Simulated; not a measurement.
```
In O
1.0
     5.78760    0.00000    0.00000
    -2.89380    5.01221    0.00000
     0.00000    0.00000   14.04910
In O
12 18
Direct
  0.33333 0.66667 0.02412
  0.00000 0.00000 0.35745
  0.66667 0.33333 0.69079
  0.00000 0.00000 0.14255
  0.66667 0.33333 0.47588
  0.33333 0.66667 0.80921
  0.33333 0.66667 0.30921
  0.00000 0.00000 0.64255
  0.66667 0.33333 0.97588
  0.66667 0.33333 0.19079
  0.33333 0.66667 0.52412
  0.00000 0.00000 0.85745
  0.29584 0.00000 0.25000
  0.96251 0.33333 0.58333
  0.62917 0.66667 0.91667
  0.00000 0.29584 0.25000
  0.66667 0.62917 0.58333
  0.33333 0.96251 0.91667
  0.70416 0.70416 0.25000
  0.37083 0.03749 0.58333
  0.03749 0.37083 0.91667
  0.37083 0.33333 0.08333
  0.03749 0.66667 0.41667
  0.70416 0.00000 0.75000
  0.66667 0.03749 0.08333
  0.33333 0.37083 0.41667
  0.00000 0.70416 0.75000
  0.96251 0.62917 0.08333
  0.62917 0.96251 0.41667
  0.29584 0.29584 0.75000
```

Space group R-3c; not relaxed (largest force 0.4 eV/Å); computed pressure about −10 GPa in this cell.

Level of theory: DFT PBEsol, scalar-relativistic, plane waves, PAW.

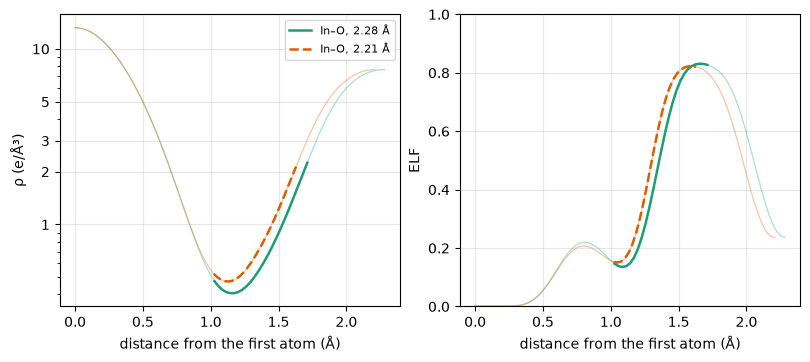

In₂O₃. Valence electron density and electron localisation function along straight lines between neighbouring atoms. Thin, pale parts lie inside the atomic spheres.

Core electrons are frozen (PAW), and the valence fields are smoothed inside the atomic spheres.

Q: What can be read from the curves?

A: In–O (2.28 Å): the density is about 0.41 e/Å³ at the midpoint; the ELF peaks at about 0.85 in the valence shell of O, 0.6 Å from its nucleus, and drops to about 0.15 between the two atoms (no shared electron pair shows on this line).
In–O (2.21 Å): ρ at the midpoint is about 0.48 e/Å³; the ELF peaks at about 0.80 in the valence shell of O, 0.6 Å from its nucleus, and is about 0.15 at the midpoint (no shared electron pair shows on this line).

Timing: the PBEsol single point behind this (10 atoms in its input) took 7.2 s (wall time) on 2 threads of Intel Xeon Platinum 8375C (Ice Lake), with a peak memory of 0.66 GiB. Launch command: `dft run input.yaml --threads 2 --pin off --max-ram 4096MiB --backend cpu --events-out ev --progress --plain --runs-dir out`. The host was shared, and the program was a development build.
